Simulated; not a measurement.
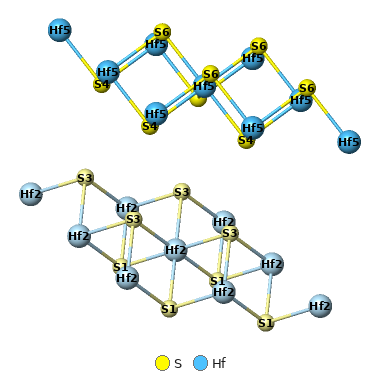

The system is a bilayer of two HfS₂ sheets (1T type), the upper one turned by 180 degrees about the normal (6 atoms in the cell); the picture shows the structure at the first grid point; the lower layer is drawn fainter. 
- The upper layer of a bilayer is slid over the lower one; relaxed at each slide: nothing; the origin of the map has S4 above S3; the distance between the facing planes is held at 3.84 Å.
- Places are given modulo a cell vector. The map is drawn in real space over the plane of the slide.
- The grid has 6 × 6 points; 7 points were computed and 29 follow by symmetry.
- Energies are in meV/Å², from the lowest grid point.
- At a held distance the lowest stacking need not be the one that binds best once the distance relaxes.
- Method: DFT PBE+D3(BJ), scalar-relativistic, plane waves, PAW. Settings: cutoff 420 eV, k-mesh 9×9×1, gaussian smearing 0.05 eV, no spin polarisation.

Its coordinates:

```
CELL_PARAMETERS angstrom
3.61835 0.00000 0.00000
-1.80918 3.13359 0.00000
0.00000 0.00000 23.32156
ATOMIC_POSITIONS crystal
S 0.66667 0.33332 0.19295
Hf 0.00000 0.00000 0.25536
S 0.33334 0.66668 0.31777
S 0.33334 0.66668 0.48242
Hf 0.00001 0.00000 0.54483
S 0.66667 0.33332 0.60723
```

Range: slide of the upper layer along the first cell vector from 0.000 to 0.833; slide of the upper layer along the second cell vector from 0.000 to 0.833.

### What landscape does the calculation give?

The lowest grid point is at (2/6, 4/6) of the cell vectors; the map holds 2 wells of about this depth. The highest grid point, (0/6, 0/6) of the cell vectors, lies 0.566 meV/Å² above the lowest. On the interpolated surface the easiest way out of the lowest well to a well of about the same depth near (4/6, 2/6) of the cell vectors passes a barrier of about 0.066 meV/Å². Facing atoms of the upper layer at the lowest point: S above S of a deeper plane, the Hf behind them above S; at the highest: S above S, the Hf behind them above Hf.

```
second ↓, first →    0/6    1/6    2/6    3/6    4/6    5/6
              5/6  0.448  0.260  0.066  0.066  0.260  0.448
              4/6  0.197  0.066  0.000  0.066  0.197  0.260
              3/6  0.066  0.066  0.066  0.066  0.066  0.066
              2/6  0.197  0.260  0.197  0.066  0.000  0.066
              1/6  0.448  0.448  0.260  0.066  0.066  0.260
              0/6  0.566  0.448  0.197  0.066  0.197  0.448
```

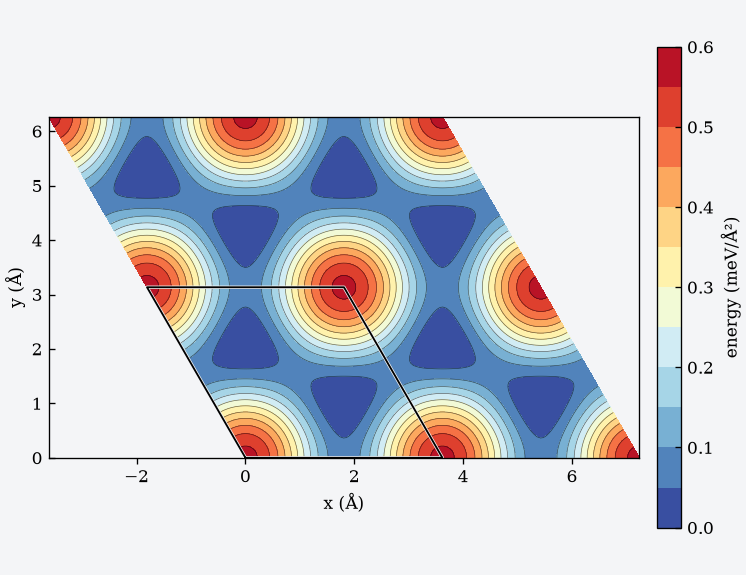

Drawn: filled contours, the outline of one cell of the 2 × 2 shown. Between grid points the surface is interpolated.

Each point was launched as `dft run input.yaml --threads 1 --pin off --max-ram 3072MiB --backend cpu --events-out ev --progress --plain --runs-dir out`. The whole map (7 points run) took 3.3 min on 1 thread of Intel(R) Xeon(R) Platinum 8488C (Sapphire Rapids), on a shared host.

PAW datasets: the set soft_1.
